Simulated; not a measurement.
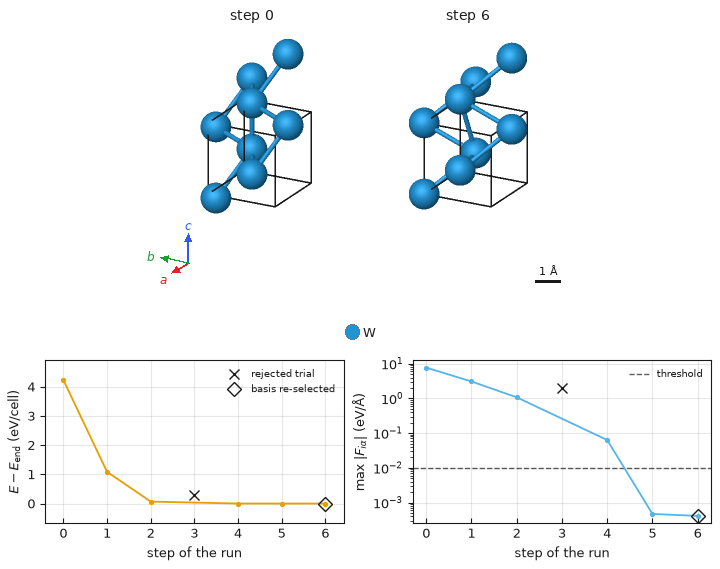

First and last geometry of a relaxation of solid W (set up in P-1), with the history of the run. Style: ball-and-stick. Shown: the cell of the calculation, from a free direction.

Case: all atoms moved at random, sigma 0.4 Å for each component; relaxed back.

Level of theory: DFT r2SCAN, scalar-relativistic, plane waves, PAW. Set-up: plane-wave cutoff 500 eV; k-point mesh 10 × 10 × 10; occupations gaussian; smearing width 0.15 eV; no spin polarisation; cell and atoms relaxed; force threshold 0.01 eV/Å; at most 80 steps.

**Read the history and describe the run.**

It converged. The energy falls by 4.231 eV per cell of the calculation in 4 accepted moves (6 points after the start). Largest force component: 7.7 eV/Å at the start, 0.00041 eV/Å at the end. The pressure goes from 62.92 to 0.00 GPa. The line search rejected the trial step at point 3 of the run, counted from 0. At 1 point the geometry stayed and the basis and grid were re-selected for the new cell (energy shift of less than 0.05 meV per cell of the calculation at most each time). The largest moves, 0.44 Å, are those of W atoms. The cell stays as it was. Near-neighbour distances that change, for instance: W–W 3.465 → 2.744 Å, W–W 2.140 → 2.744 Å, W–W 3.335 → 2.744 Å, W–W 3.284 → 2.744 Å. New near contacts form: W–W (3.33 → 2.74 Å), W–W (3.46 → 2.74 Å). Bond angles that change, for instance: W–W–W 142.9° → 109.5°, W–W–W 141.6° → 109.5°, W–W–W 90.0° → 70.5°. The space group (tolerance 0.01 Å) goes from P-1 (No. 2) to Im-3m (No. 229). Cost: 4.3 min on 1 thread of Arm Neoverse V1, with other jobs on the host, peak memory 0.7 GiB.
